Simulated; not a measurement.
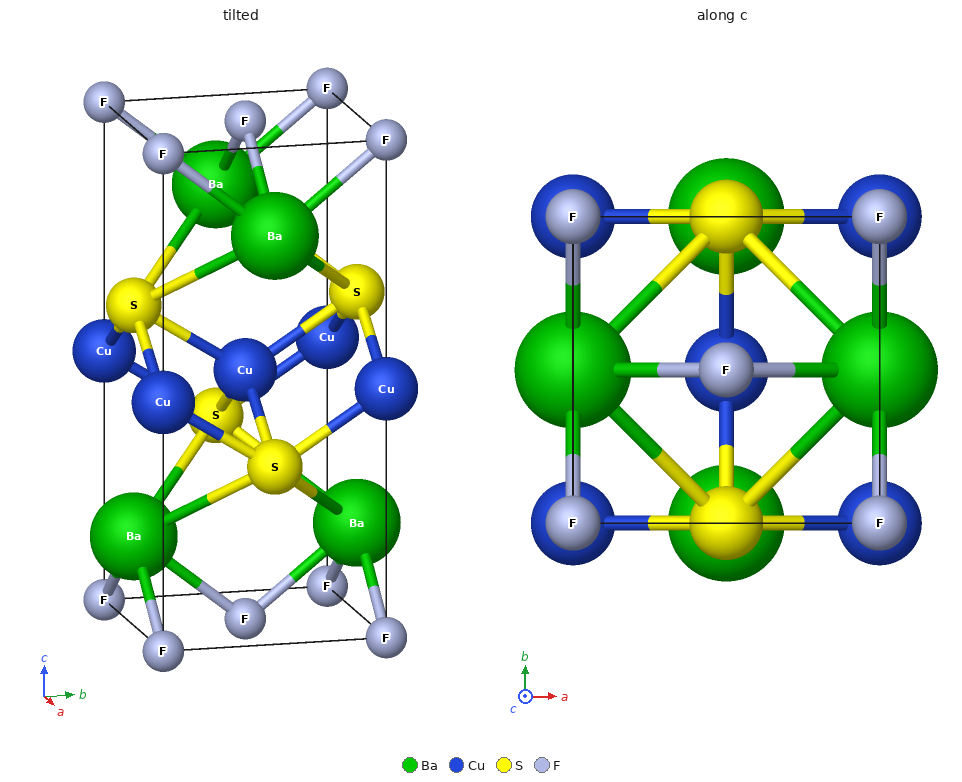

The crystal in a ball-and-stick representation, seen slightly off an axis and along the c axis. Lines trace the edges of the conventional unit cell.

BaCuSF, space group P4/nmm (No. 129), a = 4.092 Å, b = 4.092 Å, c = 9.070 Å, α = 90.00°, β = 90.00°, γ = 90.00°. The initial geometry was a structure listed in the Materials Project. Earlier steps of the study, as a rule a relaxation of our own, may have changed the cell and positions, so they can lie some per cent off the listed ones. A calculation with the program used it as input.

This one geometry was computed with an electronic-structure code (DFT, plane waves, PAW) at five levels of theory: r2SCAN, HSE06, PBE with spin-orbit coupling, PBE0 and PBE. It was relaxed beforehand with r2SCAN.

Q: How does the band gap change with the level of theory?

A: PBE with spin-orbit coupling: a gap of 1.57 eV, direct; PBE: a gap of 1.59 eV, direct; r2SCAN: a gap of 1.86 eV, direct; HSE06: a gap of 2.77 eV, direct; PBE0: a gap of 3.49 eV, direct.

Q: Collect the results in a table.

A:
| level | cutoff (eV) | k-mesh of the run's cell | gap (eV) | pressure (GPa) |
| --- | --- | --- | --- | --- |
| r2SCAN | 500 | 6×6×4 | 1.86 | 0.0 |
| HSE06 | 420 | 4×4×2 | 2.77 | 0.9 |
| PBE with spin-orbit coupling | 420 | 6×6×4 | 1.57 | 1.3 |
| PBE0 | 420 | 4×4×2 | 3.49 | 0.8 |
| PBE | 420 | 6×6×4 | 1.59 | 1.3 |

Gaps are taken on the k-mesh or band path of each run.

Time and hardware: 5 timed runs behind this (inputs of 8 atoms) took 7.8 to 79 s of wall time each (median 28 s), on 4 threads of Intel Xeon Platinum 8559C (Emerald Rapids). Of these: PBE band structure, 7.8 s; r2SCAN single point, 9.2 s; PBE0 single point, 71 s; HSE06 single point, 79 s. Each time covers all that its run computed. The hosts were shared, and the program was a development build.
